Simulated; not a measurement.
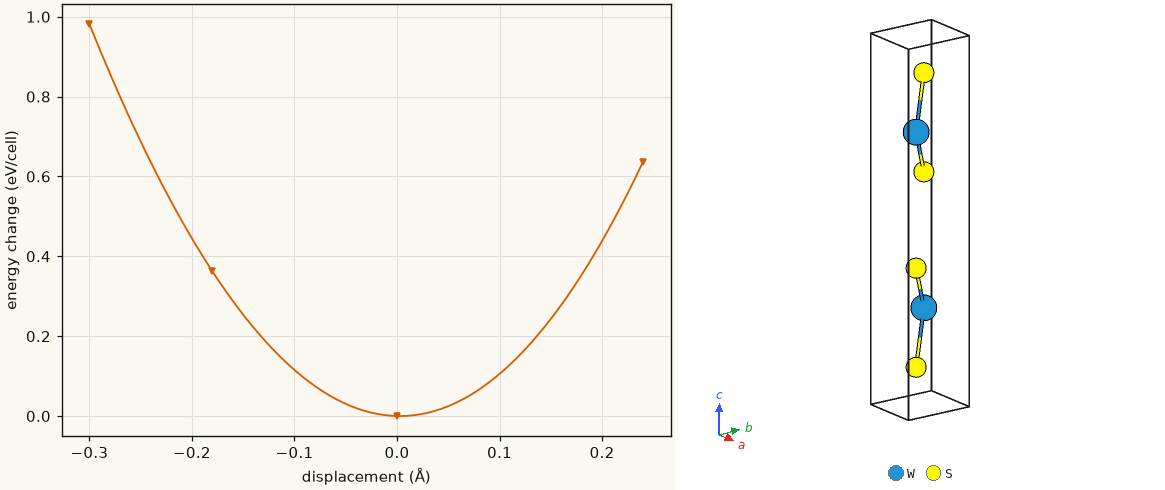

The plot gives the computed energy change against displacement for WS₂, space group P6_3/mmc (No. 194). The cell is drawn beside the plot.

The given structure:
```xyz
6
Lattice="3.1147 0.0000 0.0000 -1.5574 2.6974 0.0000 0.0000 0.0000 11.7722" Properties=species:S:1:pos:R:3 pbc="T T T"
W     0.0000    1.7983    2.9431
W     1.5574    0.8991    8.8292
S     0.0000    1.7983    7.2570
S     1.5574    0.8991    1.3709
S     0.0000    1.7983   10.4013
S     1.5574    0.8991    4.5152
```

Computed with an electronic-structure code: one atom of a crystal moved along a line, all else fixed, by plane-wave density functional theory with PAW datasets, free energies less that of the undisturbed cell, pressure positive in compression; scalar-relativistic. Level: PBEsol with D3(BJ), no spin polarisation.

wave cutoff 420 eV; k mesh 12×12×4; occupations Gaussian; smearing width 0.05 eV; k shift (0, 0, 0) (mesh steps); start relaxed; moved atom 1; direction (1, 0, 0) (Cartesian unit vector).

From this curve and the settings, what does the calculation give for the force along the direction (sum over moved atoms), pressure and gap on the k mesh at the same points?

The force along the direction (sum over moved atoms) falls from 6.3 eV/Å at displacement −0.30 Å to −5.2 eV/Å at 0.24 Å, and changes sign near 0.00 Å. The pressure goes from 3.473 GPa at displacement −0.30 Å to 2.240 GPa at 0.24 Å, not monotonically, with a low of 0.003 GPa at 0.00 Å. The gap on the k mesh stays open and runs from 0.695 eV at displacement −0.30 Å to 0.651 eV at 0.24 Å, with its least value, 0.629 eV, at −0.18 Å.

| displacement (Å) | force along the direction (sum over moved atoms) (eV/Å) | pressure (GPa) | gap on the k mesh (eV) |
| --- | --- | --- | --- |
| −0.30 | 6.3 | 3.473 | 0.695 |
| −0.18 | 4.0 | 1.268 | 0.629 |
| 0.00 | 0.0 | 0.003 | 0.658 |
| 0.24 | −5.2 | 2.240 | 0.651 |

Time and hardware: 4 of the runs behind this (PBEsol+D3(BJ) single point; inputs of 6 atoms) took 11 to 48 s of wall time each, on one thread of Intel Xeon Platinum 8259CL (Skylake/Cascade Lake). Launch command: `dft run input.yaml --threads 1 --pin off --max-ram 2560MiB --backend cpu --events-out ev --progress --plain --runs-dir out`. The hosts were shared with other jobs. The program was a development build.
